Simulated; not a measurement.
# LiPb (Pm-3m): equation of state

Aim: energy against volume of LiPb in PBE, for its equilibrium volume and stiffness.

Everything below comes from runs of the program. Logs are shortened: lines on timing, memory, paths and dates and some standing lists are left out, and cuts for length are marked.

## Step 1: The structure

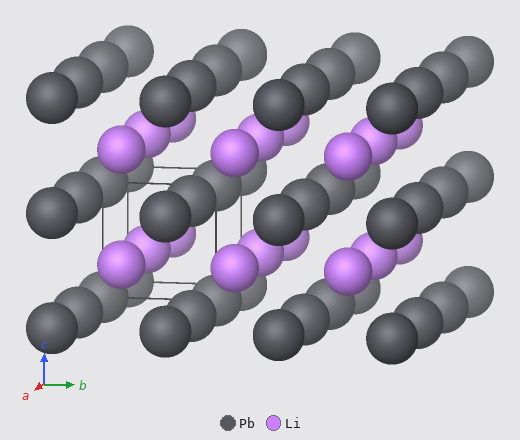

The structure, seen slightly off an axis (lead dark grey, lithium purple).

## Step 2: Single point, PBE, 20.53 Å³/atom (volume scaled by 0.94)

File input.yaml:

```yaml
crystal:
  lattice:
    - [3.4501022749, 0.0, 0.0]
    - [0.0, 3.4501022749, 0.0]
    - [0.0, 0.0, 3.4501022749]
  atoms:
    - { symbol: Pb, position: [0.0, 0.0, 0.0] }
    - { symbol: Li, position: [0.5, 0.5, 0.5] }
hamiltonian:
  xc: pbe
  pseudopotentials: { kind: paw }
kpoints:
  mp_grid: { grid: [8, 8, 8] }
scf:
  occupations: { method: fermi_dirac, width: 0.05 }
output:
  forces: true
  stress: true
  eigenvalues: true
```

Potentials or basis: built-in PAW.

Command:

```console
$ dft run input.yaml --threads 2 --pin off --max-ram 5120MiB --backend cpu --events-out ev --progress --plain --runs-dir out
```

Log:

```text
Warning: RAYON_NUM_THREADS=2 ignored (pool sized by the plan → 2); use --threads N
Engine: dft, x86_64-unknown-linux-gnu
Pseudopotentials: kind: paw
Pseudopotential: Pb, paw, valence charge 14, recommended cutoff 420 eV (normal), Pb.paw
Pseudopotential: Li, paw, valence charge 3, recommended cutoff 420 eV (normal), Li.paw
Functional definition: PBE
  parameter kappa = 0.804
  parameter beta = 0.06672455060314922
  exchange = pbe_x(kappa = kappa, mu = beta*pi^2/3)
  correlation = pbe_c(beta = beta)
Crystal: 2 atoms, lattice volume = 41.067 Å³
Basis set: ecut = 420 eV, 799 PW (Γ), exchange–correlation on 48×48×48 points (8 copies of the dense FFT grid, shifted against one another)
Bands: 13, of which v1, the nominal top of the filled ones, is band 9 counted from 1 (8 counted from 0)
Symmetry: 48 space group operations
Space group: Pm-3m (ITA 221), of the structure as read, at distance tolerance 3.5e-5 Å
k-points: 35 of 512
Non-local potential: Pb, projectors of the file, l = 0: 2, l = 1: 2, l = 2: 2, l = 3: 2
Non-local potential: Li, projectors of the file, l = 0: 3, l = 1: 2, l = 2: 1
PAW form: soft (Blöchl's): semilocal exchange-correlation on the pseudo side does not see the compensation charge
PAW one-centre angular grid: Pb, 590 points (default); XC on 64 Gauss nodes
PAW one-centre angular grid: Li, 110 points (default); XC on 64 Gauss nodes
Initial density: superposition of atomic densities (neutral atoms: chi_scale 0, normalization atom), corrected by the library's trained network
Initial wavefunctions: pseudopotential atomic-orbital guess
Functional: x = pbe(κ = 0.804, μ = 0.2195149727645171), c = pbe(β = 0.06672455060314922)
SCF iter   1: F=—  HF=-12111.579791 eV  |F-HF|=—  |Δ(HF+E_count)|=         —  Δρ=5.64e-4  dr2=7.46e-5  ethr=1.77e-3  ⟨swp⟩=6.3  Hψ=2660  notcnv=0
preconditioner: auto → none  [metal: Δε(μ)=0.131 eV  Ē_g=18.100 eV  σ=0.050 eV  W_gap=0.48  n_scr=6 (ndim 8)  ℏωp=22.4 eV  f_vac=0.000  D(μ)=1.29/eV (n_scr^D=6)  sad-step TF]
SCF iter   2: F=—  HF=-12111.579114 eV  |F-HF|=—  |Δ(HF+E_count)|=   6.77e-4  Δρ=3.77e-4  dr2=3.98e-5  ethr=4.39e-7  ⟨swp⟩=2.3  Hψ=1075  notcnv=0
SCF iter   3: F=—  HF=-12111.579119 eV  |F-HF|=—  |Δ(HF+E_count)|=   4.24e-6  Δρ=1.36e-4  dr2=2.69e-6  ethr=2.34e-7  ⟨swp⟩=2.1  Hψ=685  notcnv=0
SCF iter   4: F=—  HF=-12111.579126 eV  |F-HF|=—  |Δ(HF+E_count)|=   7.34e-6  Δρ=4.57e-5  dr2=4.65e-7  ethr=1.58e-8  ⟨swp⟩=2.0  Hψ=741  notcnv=0
iter 5 did not close the SCF: its close was put off for the readings that it lacked (scf_convergence_deferred on its scf_iter line)
SCF iter   5: F=-12111.579127 eV  HF=-12111.579127 eV  |F-HF|=1.50e-9  |Δ(HF+E_count)|=   6.26e-7  Δρ=5.15e-6  dr2=7.53e-9  ethr=2.74e-9  ⟨swp⟩=3.0  Hψ=740  notcnv=0
SCF iter   6: F=-12111.579127 eV  HF=-12111.579127 eV  |F-HF|=4.18e-10  |Δ(HF+E_count)|=   5.68e-9  Δρ=7.62e-7  dr2=4.19e-10  ethr=4.43e-11  ⟨swp⟩=3.3  Hψ=1877  notcnv=0
SCF 1 converged in 6 iterations: F = -12111.579127 eV  dr2 = 4.19e-10
SCF converged after 6 iterations
Free energy (F): -12111.579127 eV
Harris-Foulkes:  -12111.579127 eV  (|F-HF|=4.18e-10)
Internal energy: -12111.569483 eV  (E = F + TS)
E sigma→0 (E₀):  -12111.574305 eV
Entropy (-TS):   -0.009643 eV (-4.822 meV/atom)
Fermi energy:    9.119440 eV
--- Per-component energies (eV) ---
  E_band       = -128.253668
  E_kinetic    = 313.543577
  E_local      = -1193.020740  (includes V_loc(G=0)·N_el)
  E_nonlocal   = 316.326433
  E_hartree    = 466.260328
  E_xc         = -231.879543
  E_vxc        = -147.025427  (∫ρ·V_xc dr)
  E_paw        = -10428.420354  (= ΣΔE_a)
  E_vpaw       = -350.597515  (= ΣTr[D̂ρ^β])
  E_aug_tail   = 0.000059  (compensation charges beyond the density's cutoff)
  E_ewald      = -1354.379244
  E_smearing   = -0.009643  (= −TS)
  E_closure    = 0.000000  (closes the sum)
  Σ components = -12111.579127   (vs F -12111.579127, Δ=0.00e0)
--- Forces (eV/Å), atoms counted from 1 ---
  atom   1  Pb    -0.00000000    -0.00000000    -0.00000000
  atom   2  Li     0.00000000     0.00000000     0.00000000
  max |Σ_I F_I| component: 9.53e-31 eV/Å
--- Stress (GPa, compression-positive) ---
        4.242265       0.000000       0.000000
        0.000000       4.242265       0.000000
        0.000000       0.000000       4.242265
  P = ⅓ Tr σ = 4.2423 GPa (42.423 kbar)
--- Band table (eV; the first three rows and the last of 35) ---
  k-point 0: bands = ["-37.4988", "-7.8250", "-7.8250", "-7.5143", "-7.5143", "-7.5143", "-1.7266", "11.5271", "11.5271", "11.5271", "15.3003", "15.8263", "15.8263"]
  k-point 1: bands = ["-37.4986", "-7.8222", "-7.7856", "-7.5288", "-7.5288", "-7.5130", "-1.5588", "9.9536", "11.7600", "11.7600", "15.4342", "15.9563", "17.5509"]
  k-point 2: bands = ["-37.4980", "-7.8155", "-7.6914", "-7.5636", "-7.5636", "-7.5099", "-1.0763", "7.6089", "12.4298", "12.4298", "15.4853", "16.3439", "19.6666"]
  k-point 34: bands = ["-37.4940", "-7.7305", "-7.7305", "-7.7305", "-7.3596", "-7.3596", "3.7114", "8.5007", "8.5007", "8.5007", "11.6687", "11.6687", "11.6687"]
```

It took 0.85 s on 2 threads of Intel Xeon Platinum 8259CL at 2.50GHz (Skylake/Cascade Lake), shared host; peak memory 0.36 GiB.

Results:

```yaml
Free_energy: -12111.5791 eV
Pressure: 4.2 GPa
Band_gap_on_the_k_mesh: none (metal or under the smearing width)
```

## Step 3: Single point, PBE, 20.97 Å³/atom (volume scaled by 0.96)

input.yaml: that of step 2 with these lines changed.

```diff
@@ -2,5 +2,5 @@
   lattice:
-    - [3.4501022749, 0.0, 0.0]
-    - [0.0, 3.4501022749, 0.0]
-    - [0.0, 0.0, 3.4501022749]
+    - [3.4743995703, 0.0, 0.0]
+    - [0.0, 3.4743995703, 0.0]
+    - [0.0, 0.0, 3.4743995703]
   atoms:
@@ -19 +19,5 @@
   eigenvalues: true
+  write_density: true
+  write_potential: true
+  elf: true
+  volumetric_format: npy
```

Potentials or basis: built-in PAW.

Command:

```console
$ dft run input.yaml --threads 2 --pin off --max-ram 5120MiB --backend cpu --events-out ev --progress --plain --runs-dir out
```

Wall time 1.1 s (2 threads of Intel Xeon Platinum 8259CL at 2.50GHz (Skylake/Cascade Lake), shared host); peak memory 0.36 GiB.

Results (log left out):

```yaml
Free_energy: -12111.5995 eV
Pressure: 3.3 GPa
Band_gap_on_the_k_mesh: none (metal or under the smearing width)
```

## Step 4: Single point, PBE, 21.41 Å³/atom (volume scaled by 0.98)

File input.yaml:

```yaml
crystal:
  lattice:
    - [3.4983617039, 0.0, 0.0]
    - [0.0, 3.4983617039, 0.0]
    - [0.0, 0.0, 3.4983617039]
  atoms:
    - { symbol: Pb, position: [0.0, 0.0, 0.0] }
    - { symbol: Li, position: [0.5, 0.5, 0.5] }
hamiltonian:
  xc: pbe
  pseudopotentials: { kind: paw }
kpoints:
  mp_grid: { grid: [8, 8, 8] }
scf:
  occupations: { method: fermi_dirac, width: 0.05 }
output:
  forces: true
  stress: true
  eigenvalues: true
```

Command:

```console
$ dft run input.yaml --threads 2 --pin off --max-ram 5120MiB --backend cpu --events-out ev --progress --plain --runs-dir out
```

Wall time 0.93 s (2 threads of Intel Xeon Platinum 8259CL at 2.50GHz (Skylake/Cascade Lake), shared host); peak memory 0.36 GiB.

It converged, with:

```
Free energy            : -12111.6149 eV
Pressure               : 2.4 GPa
Band gap on the k mesh : none (metal or under the smearing width)
```

## Step 5: Single point, PBE, 21.84 Å³/atom

input.yaml: that of step 4 with these lines changed.

```diff
@@ -2,5 +2,5 @@
   lattice:
-    - [3.4983617039, 0.0, 0.0]
-    - [0.0, 3.4983617039, 0.0]
-    - [0.0, 0.0, 3.4983617039]
+    - [3.522, 0.0, 0.0]
+    - [0.0, 3.522, 0.0]
+    - [0.0, 0.0, 3.522]
   atoms:
```

Potentials or basis: built-in PAW.

Command:

```console
$ dft run input.yaml --threads 2 --pin off --max-ram 5120MiB --backend cpu --events-out ev --progress --plain --runs-dir out
```

Log:

```text
Warning: RAYON_NUM_THREADS=2 ignored (pool sized by the plan → 2); use --threads N
Engine: dft, x86_64-unknown-linux-gnu
Pseudopotentials: kind: paw
Pseudopotential: Pb, paw, valence charge 14, recommended cutoff 420 eV (normal), Pb.paw
Pseudopotential: Li, paw, valence charge 3, recommended cutoff 420 eV (normal), Li.paw
Functional definition: PBE
  parameter kappa = 0.804
  parameter beta = 0.06672455060314922
  exchange = pbe_x(kappa = kappa, mu = beta*pi^2/3)
  correlation = pbe_c(beta = beta)
Crystal: 2 atoms, lattice volume = 43.689 Å³
Basis set: ecut = 420 eV, 847 PW (Γ), exchange–correlation on 48×48×48 points (8 copies of the dense FFT grid, shifted against one another)
Bands: 13, of which v1, the nominal top of the filled ones, is band 9 counted from 1 (8 counted from 0)
Symmetry: 48 space group operations
Space group: Pm-3m (ITA 221), of the structure as read, at distance tolerance 3.5e-5 Å
k-points: 35 of 512
Non-local potential: Pb, projectors of the file, l = 0: 2, l = 1: 2, l = 2: 2, l = 3: 2
Non-local potential: Li, projectors of the file, l = 0: 3, l = 1: 2, l = 2: 1
PAW form: soft (Blöchl's): semilocal exchange-correlation on the pseudo side does not see the compensation charge
PAW one-centre angular grid: Pb, 590 points (default); XC on 64 Gauss nodes
PAW one-centre angular grid: Li, 110 points (default); XC on 64 Gauss nodes
Initial density: superposition of atomic densities (neutral atoms: chi_scale 0, normalization atom), corrected by the library's trained network
Initial wavefunctions: pseudopotential atomic-orbital guess
Functional: x = pbe(κ = 0.804, μ = 0.2195149727645171), c = pbe(β = 0.06672455060314922)
SCF iter   1: F=—  HF=-12111.626207 eV  |F-HF|=—  |Δ(HF+E_count)|=         —  Δρ=5.38e-4  dr2=3.45e-5  ethr=1.77e-3  ⟨swp⟩=6.3  Hψ=2634  notcnv=0
preconditioner: auto → none  [insulator: Δε(μ)=0.132 eV  Ē_g=17.811 eV  σ=0.050 eV  W_gap=0.50  n_scr=6 (ndim 8)  ℏωp=21.8 eV  f_vac=0.000  D(μ)=1.34/eV (n_scr^D=6)  ε∞_Penn≈2.5]
SCF iter   2: F=—  HF=-12111.625620 eV  |F-HF|=—  |Δ(HF+E_count)|=   5.87e-4  Δρ=4.06e-4  dr2=9.85e-5  ethr=2.03e-7  ⟨swp⟩=3.5  Hψ=1265  notcnv=0
SCF iter   3: F=—  HF=-12111.625599 eV  |F-HF|=—  |Δ(HF+E_count)|=   2.16e-5  Δρ=1.35e-4  dr2=4.19e-6  ethr=2.03e-7  ⟨swp⟩=2.0  Hψ=718  notcnv=0  defer=1
SCF iter   4: F=—  HF=-12111.625605 eV  |F-HF|=—  |Δ(HF+E_count)|=   6.27e-6  Δρ=4.47e-5  dr2=4.51e-7  ethr=2.46e-8  ⟨swp⟩=2.0  Hψ=717  notcnv=0  defer=1
iter 5 did not close the SCF: its close was put off for the readings that it lacked (scf_convergence_deferred on its scf_iter line)
SCF iter   5: F=-12111.625606 eV  HF=-12111.625606 eV  |F-HF|=2.24e-8  |Δ(HF+E_count)|=   6.31e-7  Δρ=8.72e-6  dr2=1.65e-8  ethr=2.65e-9  ⟨swp⟩=2.3  Hψ=695  notcnv=0  defer=1
SCF iter   6: F=-12111.625606 eV  HF=-12111.625606 eV  |F-HF|=2.73e-11  |Δ(HF+E_count)|=   2.80e-8  Δρ=6.22e-7  dr2=1.15e-10  ethr=9.73e-11  ⟨swp⟩=3.7  Hψ=1925  notcnv=0
SCF 1 converged in 6 iterations: F = -12111.625606 eV  dr2 = 1.15e-10
SCF converged after 6 iterations
Free energy (F): -12111.625606 eV
Harris-Foulkes:  -12111.625606 eV  (|F-HF|=2.73e-11)
Internal energy: -12111.615406 eV  (E = F + TS)
E sigma→0 (E₀):  -12111.620506 eV
Entropy (-TS):   -0.010200 eV (-5.100 meV/atom)
Fermi energy:    8.336167 eV
--- Per-component energies (eV) ---
  E_band       = -140.120063
  E_kinetic    = 312.290723
  E_local      = -1235.604456  (includes V_loc(G=0)·N_el)
  E_nonlocal   = 316.256065
  E_hartree    = 481.750732
  E_xc         = -231.390277
  E_vxc        = -146.347500  (∫ρ·V_xc dr)
  E_paw        = -10428.187163  (= ΣΔE_a)
  E_vpaw       = -350.216028  (= ΣTr[D̂ρ^β])
  E_aug_tail   = 0.000064  (compensation charges beyond the density's cutoff)
  E_ewald      = -1326.731093
  E_smearing   = -0.010200  (= −TS)
  E_closure    = -0.000000  (closes the sum)
  Σ components = -12111.625606   (vs F -12111.625606, Δ=0.00e0)
--- Forces (eV/Å), atoms counted from 1 ---
  atom   1  Pb    -0.00000000     0.00000000    -0.00000000
  atom   2  Li     0.00000000     0.00000000    -0.00000000
  max |Σ_I F_I| component: 6.25e-31 eV/Å
--- Stress (GPa, compression-positive) ---
        1.571906      -0.000000       0.000000
       -0.000000       1.571906       0.000000
        0.000000       0.000000       1.571906
  P = ⅓ Tr σ = 1.5719 GPa (15.719 kbar)
--- Band table (eV; the first three rows and the last of 35) ---
  k-point 0: bands = ["-38.2718", "-8.5030", "-8.5030", "-8.2478", "-8.2478", "-8.2478", "-2.1517", "10.6985", "10.6985", "10.6985", "13.9539", "14.8876", "14.8876"]
  k-point 1: bands = ["-38.2716", "-8.5008", "-8.4698", "-8.2597", "-8.2597", "-8.2468", "-1.9948", "9.1674", "10.9157", "10.9157", "14.1785", "15.0206", "16.5032"]
  k-point 2: bands = ["-38.2711", "-8.4954", "-8.3901", "-8.2883", "-8.2883", "-8.2443", "-1.5474", "6.9255", "11.5394", "11.5394", "14.2781", "15.4187", "18.4851"]
  k-point 34: bands = ["-38.2681", "-8.4240", "-8.4240", "-8.4240", "-8.1159", "-8.1159", "2.7322", "7.8117", "7.8117", "7.8117", "10.9050", "10.9050", "10.9050"]
```

Run time: 0.86 s. Hardware: 2 threads of Intel Xeon Platinum 8259CL at 2.50GHz (Skylake/Cascade Lake), shared host; peak memory 0.36 GiB.

What came out:

```yaml
Free_energy: -12111.6256 eV
Pressure: 1.6 GPa
Band_gap_on_the_k_mesh: none (metal or under the smearing width)
```

## Step 6: Single point, PBE, 22.28 Å³/atom (volume scaled by 1.02)

input.yaml: that of step 5 with these lines changed.

```diff
@@ -2,5 +2,5 @@
   lattice:
-    - [3.522, 0.0, 0.0]
-    - [0.0, 3.522, 0.0]
-    - [0.0, 0.0, 3.522]
+    - [3.5453251831, 0.0, 0.0]
+    - [0.0, 3.5453251831, 0.0]
+    - [0.0, 0.0, 3.5453251831]
   atoms:
@@ -19 +19,5 @@
   eigenvalues: true
+  write_density: true
+  write_potential: true
+  elf: true
+  volumetric_format: npy
```

Potentials or basis: built-in PAW.

Command:

```console
$ dft run input.yaml --threads 2 --pin off --max-ram 5120MiB --backend cpu --events-out ev --progress --plain --runs-dir out
```

Run time: 1.1 s. Hardware: 2 threads of Intel Xeon Platinum 8259CL at 2.50GHz (Skylake/Cascade Lake), shared host; peak memory 0.37 GiB.

Results (log left out):

```yaml
Free_energy: -12111.6322 eV
Pressure: 0.8 GPa
Band_gap_on_the_k_mesh: none (metal or under the smearing width)
```

## Step 7: Single point, PBE, 22.72 Å³/atom (volume scaled by 1.04)

File input.yaml:

```yaml
crystal:
  lattice:
    - [3.5683474203, 0.0, 0.0]
    - [0.0, 3.5683474203, 0.0]
    - [0.0, 0.0, 3.5683474203]
  atoms:
    - { symbol: Pb, position: [0.0, 0.0, 0.0] }
    - { symbol: Li, position: [0.5, 0.5, 0.5] }
hamiltonian:
  xc: pbe
  pseudopotentials: { kind: paw }
kpoints:
  mp_grid: { grid: [8, 8, 8] }
scf:
  occupations: { method: fermi_dirac, width: 0.05 }
output:
  forces: true
  stress: true
  eigenvalues: true
```

Command:

```console
$ dft run input.yaml --threads 2 --pin off --max-ram 5120MiB --backend cpu --events-out ev --progress --plain --runs-dir out
```

Wall time 0.9 s (2 threads of Intel Xeon Platinum 8259CL at 2.50GHz (Skylake/Cascade Lake), shared host); peak memory 0.36 GiB.

It converged, with:

- Free energy: -12111.6349 eV
- Pressure: 0.2 GPa
- Band gap on the k mesh: none (metal or under the smearing width)

## Step 8: Single point, PBE, 23.15 Å³/atom (volume scaled by 1.06)

input.yaml: that of step 7 with these lines changed.

```diff
@@ -2,5 +2,5 @@
   lattice:
-    - [3.5683474203, 0.0, 0.0]
-    - [0.0, 3.5683474203, 0.0]
-    - [0.0, 0.0, 3.5683474203]
+    - [3.5910763606, 0.0, 0.0]
+    - [0.0, 3.5910763606, 0.0]
+    - [0.0, 0.0, 3.5910763606]
   atoms:
```

Command:

```console
$ dft run input.yaml --threads 2 --pin off --max-ram 5120MiB --backend cpu --events-out ev --progress --plain --runs-dir out
```

Run time: 0.97 s. Hardware: 2 threads of Intel Xeon Platinum 8259CL at 2.50GHz (Skylake/Cascade Lake), shared host; peak memory 0.37 GiB.

The run converged. Its results:

| Item | Value |
| --- | --- |
| Free energy | -12111.6343 eV |
| Pressure | -0.4 GPa |
| Band gap on the k mesh | none (metal or under the smearing width) |

## Step 9: Equation of state, PBE

Potentials or basis: built-in PAW.

This step only gathers the single runs of the series.

What came out:

```
Equilibrium volume                      : 22.85 Å³/atom
Bulk modulus                            : 32 GPa
Pressure derivative of the bulk modulus : 4.1
```

Energy against volume, from the lowest point:
| volume (Å³/atom) | energy (meV/atom) |
| --- | --- |
| 20.534 | 27.91 |
| 20.971 | 17.70 |
| 21.407 | 10.03 |
| 21.844 | 4.67 |
| 22.281 | 1.39 |
| 22.718 | 0.00 |
| 23.155 | 0.32 |

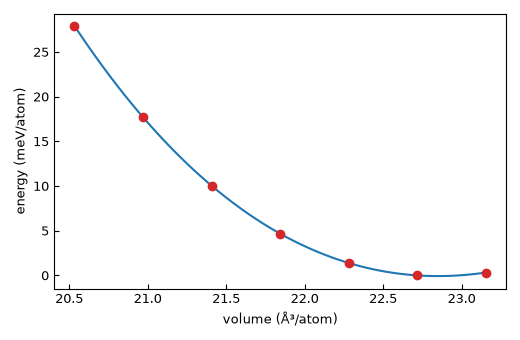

The points and the Birch-Murnaghan fit.
